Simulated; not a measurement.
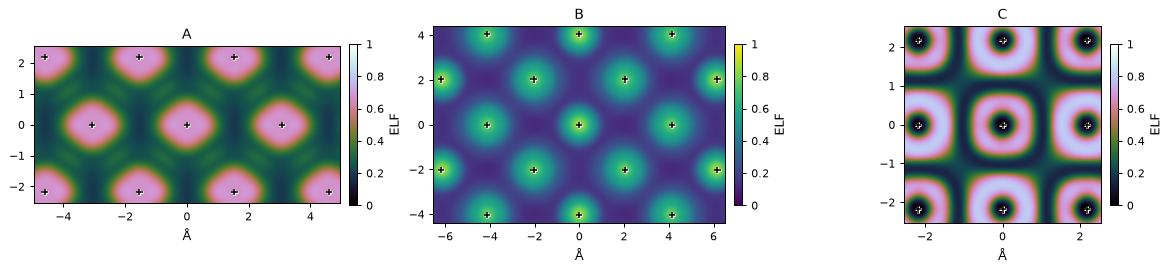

The electron localisation function of 3 systems, each on a plane through atoms (crosses mark nuclei in the plane).

Theory: DFT PBEsol, scalar-relativistic, plane waves, PAW.

System 1: AgAu$_{2}$, the (11̄0) plane of the conventional cell. Space group I4/mmm; a cell that goes back to a database of computed crystals (as listed there, or changed since), not necessarily the ambient phase; computed without spin polarisation.

```
Ag Au
1.0
     2.86153    0.00000    0.00000
     0.00000    2.86153    0.00000
     0.00000    0.00000   12.34590
Ag Au
2 4
Direct
  0.00000 0.00000 0.00000
  0.50000 0.50000 0.50000
  0.00000 0.00000 0.33447
  0.50000 0.50000 0.83447
  0.50000 0.50000 0.16553
  0.00000 0.00000 0.66553
```

System 2: TaN, the (100) plane of the conventional cell. Space group Fm-3m.

```
Ta N
1.0
     4.37569    0.00000    0.00000
     0.00000    4.37569    0.00000
     0.00000    0.00000    4.37569
Ta N
4 4
Direct
  0.50000 0.00000 0.00000
  0.00000 0.50000 0.00000
  0.00000 0.00000 0.50000
  0.50000 0.50000 0.50000
  0.00000 0.00000 0.00000
  0.50000 0.50000 0.00000
  0.50000 0.00000 0.50000
  0.00000 0.50000 0.50000
```

System 3: Pt, the (101̄) plane of the conventional cell. Space group I4/mmm; a structure from a database of computed crystals, not necessarily the ambient phase; changed on purpose from its base cell (strain -0.030 along x and y, -0.015 along z, atoms carried along); computed pressure about 9 GPa in this cell.

```cif
data_structure
_symmetry_space_group_name_H-M 'P 1'
_symmetry_Int_Tables_number 1
_cell_length_a 3.0734
_cell_length_b 3.0734
_cell_length_c 3.1209
_cell_angle_alpha 90.000
_cell_angle_beta 90.000
_cell_angle_gamma 90.000
_cell_volume 29.48
loop_
_atom_site_label
_atom_site_type_symbol
_atom_site_fract_x
_atom_site_fract_y
_atom_site_fract_z
_atom_site_occupancy
Pt1 Pt 0.00000 0.00000 0.00000 1
Pt2 Pt 0.50000 0.50000 0.50000 1
```

Question: Which map belongs to which system?

Answer: Panel A is system 3, Pt: the plane holds Pt. Pt–Pt (2.68 Å): the ELF is about 0.30 at the midpoint (no shared electron pair shows on this line). Panel B is system 1, AgAu$_{2}$: the plane holds Ag and Au. Ag–Au (2.88 Å): the ELF is about 0.20 at the midpoint; no shared electron pair shows on this line. Panel C is system 2, TaN: the plane holds Ta and N. Ta–N (2.19 Å): the ELF peaks at about 0.80 in the valence shell of N, 0.7 Å from its nucleus, and is about 0.15 at the midpoint; no localised pair shows between them.

Wall times: PBEsol single point, 12 s; PBEsol cell relaxation (2 runs, 2 to 3 atoms), 16 s to 4.4 min each. They ran on one thread of various Arm Neoverse and Intel Xeon processors. Launch command: `dft run input.yaml --threads 1 --pin off --max-ram 2560MiB --backend cpu --events-out ev --progress --plain --runs-dir out`. The times give a sense of scale, and aren't a controlled comparison. The hosts were shared, and the program was a development build.
